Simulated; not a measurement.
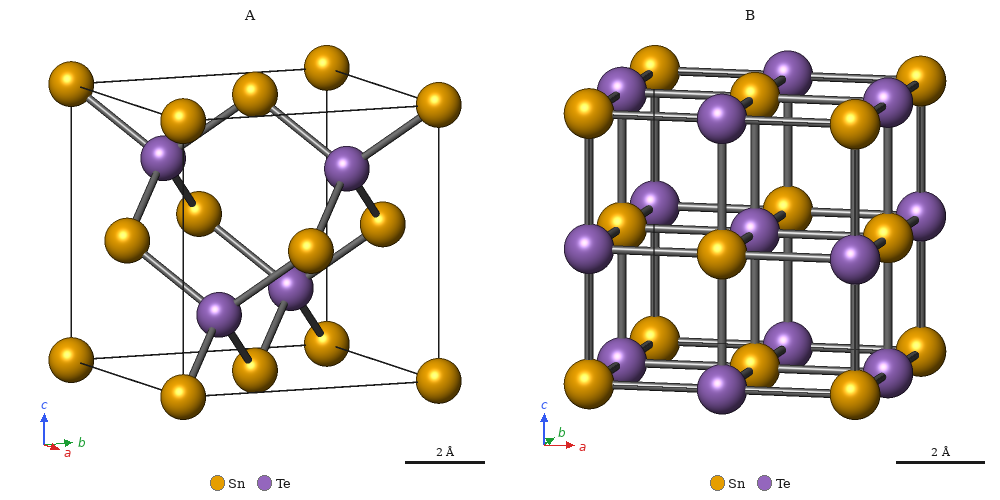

Two structures of SnTe, each relaxed (cell and atoms) at zero pressure; conventional cells in solid outline, small ones repeated, each panel with its own scale. Alike in all runs: unnamed code; functional PBEsol; potentials all-electron LAPW, scalar-relativistic; basis error allowed 0.001 eV/atom; occupations fermi-dirac, width 0.05 eV; no spin polarisation; no spin-orbit coupling. The k meshes have like spacings.

> Give the type and space group of each panel.

A: zinc blende type, F-43m; B: rock salt (NaCl type), Fm-3m.

> Which of these is lowest in energy, and how far above it do the others lie?

B, then A (+360 meV/atom), static energies at zero smearing.

> Collect the results in a table.

| panel | space group | E − E(lowest) (meV/atom) | volume (Å³/atom) |
| --- | --- | --- | --- |
| B | Fm-3m | 0 | 31.0 |
| A | F-43m | 360 | 44.4 |

The starts are database entries or structure types tried for this composition, and the most stable form need not be among them.

Run times: of two timed runs behind this (PBEsol cell relaxation; inputs of 2 atoms), the shorter needed 8.3 s of wall time and the longer 22 s, on one thread of AMD EPYC 7R13 (Zen 3) or Intel Xeon 6975P-C (Granite Rapids). The hosts were shared, so the times are rough. The program was a development build.
